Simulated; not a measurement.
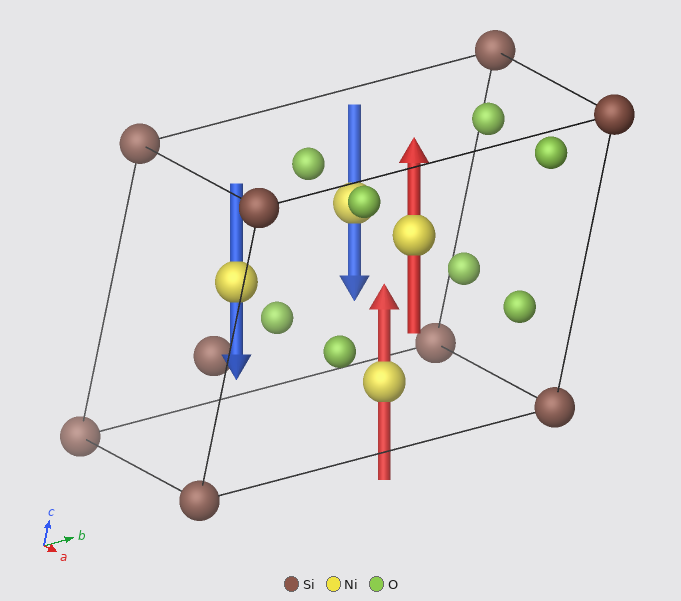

The figure gives a spheres-only picture of the atoms, viewed slightly off an axis. Lines trace the edges of the simulation cell. Arrows are the site magnetic moments above 0.25 μB (those induced on non-metal atoms are left out); longer means larger, and red and blue are up and down (without spin-orbit coupling the axis itself is arbitrary).

This is a metastable state, 2 meV/atom above the lowest found for SiNi₂O₄. Electronic-structure method: DFT, PAW plane waves, PBE+U. Parameters: a basis cut at 420 eV, k-mesh 4×4×4, Fermi-Dirac smearing of 0.1 eV, U_eff = 6.02 eV on Ni d, collinear spins.

**What is the magnetic arrangement?**

Antiferromagnetic (within this cell). Site moments: 2 Ni +1.7 μB and 2 Ni −1.7 μB. The net spin moment of the whole cell is 0.0 μB.

Provenance: a measured structure from the Crystallography Open Database, scaled to 97.5 % of the listed volume; not relaxed. An electronic-structure calculation with the program was run on it.

At this level of theory the cell isn't at rest (compressed, at 13 GPa), so its distances can differ from those at equilibrium, the more so the softer the solid, and its magnetic state may change on relaxation.

The run behind this (14 atoms in its input) took 79 s of wall time on 2 threads (processor not recorded). The program was a development build.
